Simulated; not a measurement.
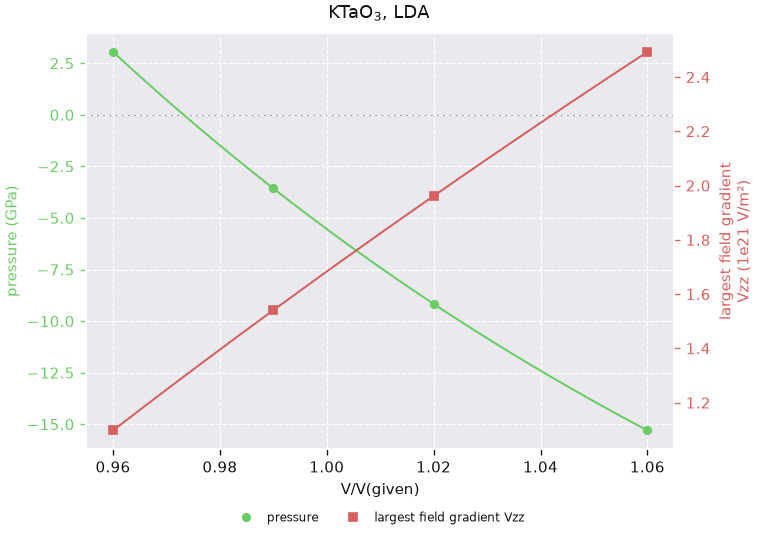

Calculation: periodic Kohn-Sham DFT of a crystal at fixed atoms, scaled to the stated factor times the given cell; pressure positive in compression. Level: LDA.

- method: all-electron PAW
- relativity: scalar
- k mesh: 5×5×5
- occupations: Fermi–Dirac
- smearing width: 0.01 eV
- nucleus: Gaussian

Cell as given: a = 3.988 Å, b = 3.988 Å, c = 3.988 Å, α = 90.00°, β = 90.00°, γ = 90.00°; 5 atoms.

Figure. Pressure and largest field gradient Vzz against V/V(given) for KTaO₃, space group Pm-3m (No. 221).

V(given) is 12.69 Å³/atom.

The pressure falls from 3.1 GPa at V/V(given) 0.96 to −15.3 GPa at 1.06, and changes sign near 0.97. The largest field gradient Vzz rises from 1.098 1e21 V/m² at V/V(given) 0.96 to 2.493 1e21 V/m² at 1.06.

Note: field gradient without spin-orbit coupling on heavy atoms; no spin-orbit coupling on heavy atoms.

One of the inputs:
```
crystal:
  lattice:
    - [4.0147133525, 0.0, 0.0]
    - [0.0, 4.0147133525, 0.0]
    - [0.0, 0.0, 4.0147133525]
  atoms:
    - { symbol: K, position: [0.5, 0.5, 0.5] }
    - { symbol: Ta, position: [0.0, 0.0, 0.0] }
    - { symbol: O, position: [0.5, 0.0, 0.0] }
    - { symbol: O, position: [0.0, 0.5, 0.0] }
    - { symbol: O, position: [0.0, 0.0, 0.5] }
kpoints:
  mp_grid: { grid: [5, 5, 5] }
scf:
  occupations: { method: fermi_dirac, width: 0.01 }
hamiltonian:
  xc: lda
  pseudopotentials: { kind: all_electron, datasets: crystal }
output:
  forces: true
  stress: true
  eigenvalues: true
  efg: { contact_densities: true }
```

Run as:
```bash
dft run input.yaml --threads 2 --pin off --max-ram 8192MiB --backend cpu --events-out ev --progress --plain --runs-dir out
```

Timing: 4 timed runs behind this (inputs of 5 atoms) needed 6.5 to 7.5 s of wall time each, on 2 threads of Arm Neoverse V1. The hosts were shared, and the program was a development build.
